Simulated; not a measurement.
A structure file:

```
Zn O
1.0
     3.23520    0.00000    0.00000
    -1.61760    2.80177    0.00000
     0.00000    0.00000   11.92283
Zn O
4 4
Direct
  0.33333 0.66667 0.57270
  0.33333 0.66667 0.13560
  0.66667 0.33333 0.79125
  0.66667 0.33333 0.35415
  0.33333 0.66667 0.73863
  0.33333 0.66667 0.30154
  0.66667 0.33333 0.08299
  0.66667 0.33333 0.52008
```

Question: Before looking at a picture, describe the arrangement of atoms.

Answer: This is ZnO. The lattice is primitive hexagonal and the space group P3m1 (No. 156). There are 8 atoms in the cell: 4 Zn, 4 O. Counting contacts within bonding distance, the coordination numbers are Zn 3 to 4 (mean 3.8) and O 3 to 4 (mean 3.8). The contacts within bonding distance build ZnO layers parallel to (001).

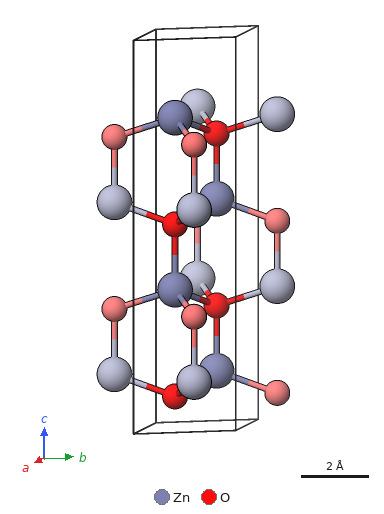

The image is a ball-and-stick drawing of a crystal, viewed slightly off an axis. Lines trace the edges of the conventional unit cell. The bonded neighbours beyond the faces are included, in fainter colours. Colours: zinc blue, oxygen red.

The initial geometry was a measured structure from the Crystallography Open Database. The crystal was then opened or pressed together across a cut. The program was used for an electronic-structure calculation on it.

At this level of theory the run's own cell isn't at rest (forces up to 1.3 eV/Å), so its distances can differ from those at equilibrium, the more so the softer the solid.

Timing: the r2SCAN single point behind this (8 atoms in its input) took 25 s (wall time) on 2 threads of Arm Neoverse V1, with a peak memory of 0.54 GiB. Command: `dft run input.yaml --threads 2 --pin off --max-ram 5120MiB --backend cpu --events-out ev --progress --plain --runs-dir out`. The host was shared, and the program was a development build.
